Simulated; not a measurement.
Input of the run:

```
crystal:
  lattice:
    - [0.0, 3.229678387, 3.229678387]
    - [3.229678387, 0.0, 3.229678387]
    - [3.229678387, 3.229678387, 0.0]
  atoms:
    - { symbol: Na, position: [0.0, 0.0, 0.0] }
    - { symbol: I, position: [0.5, 0.5, 0.5] }
kpoints:
  mp_grid: { grid: [8, 8, 8] }
  band_path:
    path:
      - [[0.0, 0.0, 0.0], [0.5, -2.011531354975e-34, 0.5], [0.625, 0.25, 0.625]]
      - [[0.375, 0.375, 0.75], [0.0, 0.0, 0.0], [0.5, 0.5, 0.5], [0.5, 0.25, 0.75], [0.5, -2.011531354975e-34, 0.5]]
    npoints: 10
hamiltonian:
  xc: pbe
scf:
  occupations: { method: fermi_dirac, width: 0.02 }
  n_extra_bands: 4
output:
  forces: true
  stress: true
  eigenvalues: true
```

Command:
```bash
dft run input.yaml --threads 2 --pin off --max-ram 29491MiB --backend cpu --events-out ev --progress --plain --runs-dir out
```

Predict the main features of the band structure and density of states. The path is Γ–X–U|K–Γ–L–W–X.

The material is gapped. The gap along this path is 3.66 eV and direct: both edges lie at Γ. Three bands meet at the valence-band top at Γ: it is triply degenerate (spin aside). The top valence band spans 0.9 eV and the lowest conduction band 2.5 eV. The direct gaps are 5.26 eV at X, 6.79 eV at W and 3.66 eV at Γ.

Spin-orbit coupling is left out, which matters for I.

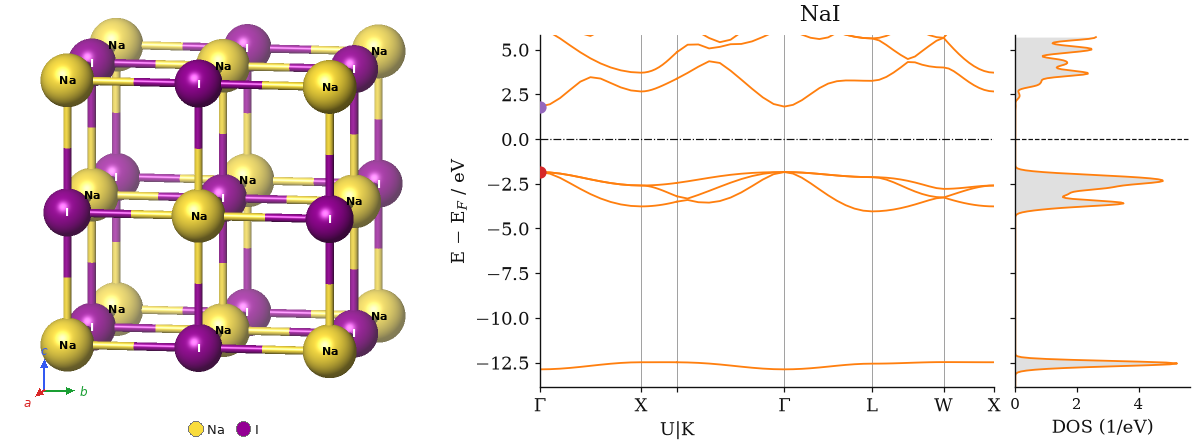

Band structure and density of states, beside the structure. Energies are counted from the Fermi level. The curve is built from the levels of the k mesh with Gaussians 0.3 eV wide, which also blur the band edges.

The PBE band structure behind this (2 atoms in its input) took 1.7 s of wall time on 2 threads of AMD EPYC 7R13 (Zen 3), with a peak memory of 0.47 GiB. The host was shared, and the program was a development build.
